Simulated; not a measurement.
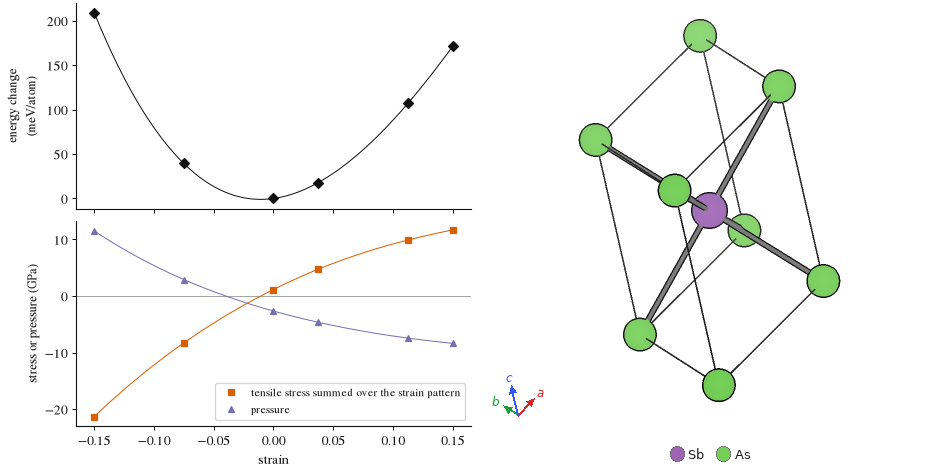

Computed with an electronic-structure code: homogeneous strain of a crystal along one Voigt pattern with engineering shear, fractional coordinates fixed, by plane-wave density functional theory with PAW datasets, free energies less that of the undisturbed cell, pressure positive in compression; scalar-relativistic. Level: r2SCAN, no spin polarisation.

| setting | value |
| --- | --- |
| wave cutoff | 500 eV |
| k mesh | 12×12×12 |
| occupations | Gaussian |
| smearing width | 0.15 eV |
| k shift | (0, 0, 0) (mesh steps) |
| start | as given |
| strain pattern | (0, 1, 0, 0, 0, 0) (xx yy zz yz xz xy with engineering shear) |

Structure:
```yaml
crystal:
  lattice:
    - [2.01275, 1.16206, 3.61233]
    - [-2.01275, 1.16206, 3.61233]
    - [0.00000, -2.32412, 3.61233]
  atoms:
    - { symbol: Sb, position: [0.50000, 0.50000, 0.50000] }
    - { symbol: As, position: [0.00000, 0.00000, 0.00000] }
```

**Figure.** Energy change, tensile stress summed over the strain pattern and pressure against strain for SbAs, space group R-3m (No. 166). The cell is drawn beside the plot.

The energy rises on both sides of the starting structure, which is therefore the lowest of these points. The energy change is 209 meV/atom at strain −0.1500 and 171 meV/atom at 0.1500; the lowest computed point is at strain 0.0000 (0 meV/atom). The tensile stress summed over the strain pattern rises from −21.3 GPa at strain −0.1500 to 11.7 GPa at 0.1500, and changes sign near −0.009. The pressure falls from 11.5 GPa at strain −0.1500 to −8.4 GPa at 0.1500, and changes sign near −0.036.

Note: reference crystal is not relaxed.

Time and hardware: 5 of the runs behind this (r2SCAN single point; inputs of 2 atoms) took 49 to 73 s of wall time each (median 64 s), on one thread of Arm Neoverse V1. Launch command: `dft run input.yaml --threads 1 --pin off --max-ram 2560MiB --backend cpu --events-out ev --progress --plain --runs-dir out`. The hosts were shared with other jobs. The program was a development build.
